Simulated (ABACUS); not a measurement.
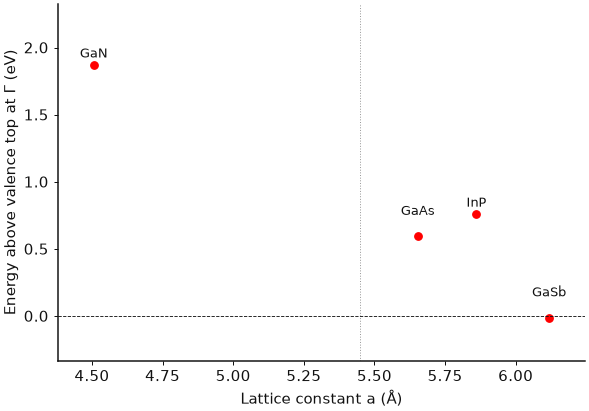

Lowest conduction level at Γ, counted from the valence-band top at Γ, for five zincblende crystals against the lattice constant, each in its database cell. A negative value at Γ means that the s-like level, then filled, lies under the p-like triplet: the bands are inverted and there is no gap. All by ABACUS with r2SCAN, without spin-orbit coupling, no moments; potentials: SG15 ONCV 1.2 PBE.

```
compound  a (Å)  k mesh  Γ (eV)  smallest gap found (eV)
     GaN  4.507   6×6×6    1.87                     1.87
    GaAs  5.654   5×5×5    0.59                     0.59
     InP  5.861   5×5×5    0.76                     0.76
    GaSb  6.118   5×5×5   −0.01                     none
```

Q: GaP (a = 5.451 Å, dotted line) is left out. Estimate its value at Γ.

A: A straight line through the other values at Γ gives 0.89 eV. The run gives 2.00 eV at Γ, so the line misses by 1.11 eV: a straight line in the lattice constant doesn't capture this level.

Q: Does the value at Γ follow the lattice constant?

A: Loosely: it tends to fall by about 1.1 eV per Å (correlation −0.79). More than one element changes from compound to compound, so size isn't the only cause. The lowest value is −0.01 eV (GaSb) and the highest 2.00 eV (GaP).

The potentials were made for another functional. Spin-orbit coupling is left out, which matters for Sb, In and As. LDA, GGA and most meta-GGA functionals understate gaps. The usual form of GaN is wurtzite. GaP: measured GaP has its conduction bottom near X; the order of its valleys hangs on the functional and the volume. Measured GaSb has a positive gap at its own volume; this functional understates it. The cells aren't all at rest for this functional, so they lie at different pressures. In GaP the smallest gap lies off the points plotted.

Timing: 5 timed runs behind this (r2SCAN band structure; inputs of 2 atoms) took 9.9 to 37 s of wall time each (median 20 s), on 4 MPI ranks of various Intel Xeon processors. Launch command of the longest: `OMP_NUM_THREADS=1 mpirun -np 4 abacus > log`. The hosts were shared with other jobs.
